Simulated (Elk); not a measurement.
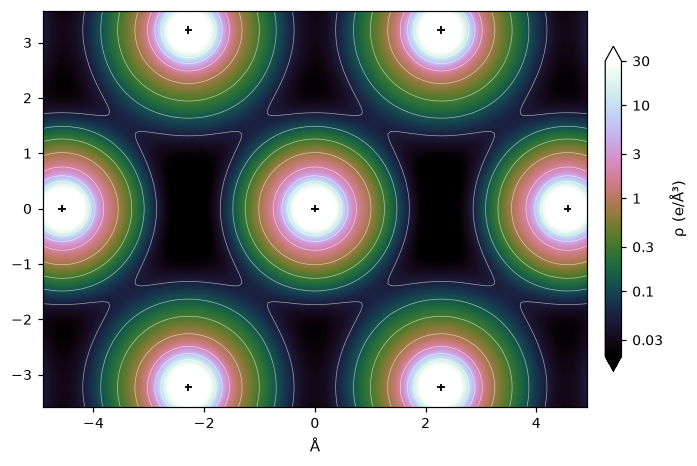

The electron density on a plane through atoms (crosses mark nuclei in the plane).

Level of theory: Kohn-Sham DFT of a periodic cell, PBE, APW+lo converged (Elk 11.2.3 (patched build)).

Candidates:
A. CsI, a = 4.57 Å, b = 4.57 Å, c = 4.57 Å, α = 90.00°, β = 90.00°, γ = 90.00°. Space group Pm-3m.
B. Li, a = 3.11 Å, b = 3.11 Å, c = 5.09 Å, α = 90.00°, β = 90.00°, γ = 120.00°. Space group P6₃/mmc.
C. TiB2, a = 3.03 Å, b = 3.03 Å, c = 3.23 Å, α = 90.00°, β = 90.00°, γ = 120.00°. Space group P6/mmm.

### Which system is this?

Candidate A: CsI on the (011) plane of the conventional cell, which holds Cs and I. Cs–I (3.95 Å): the density is about 0.06 e/Å³ at the midpoint.

Timing: 3 timed runs behind this (PBE single point; inputs of 2 to 3 atoms) needed 62 s to 1.7 min of wall time each, on 2 to 4 threads of Arm Neoverse V2 or Intel Xeon at 2.7 GHz. The hosts were shared with other jobs, which can slow a run.
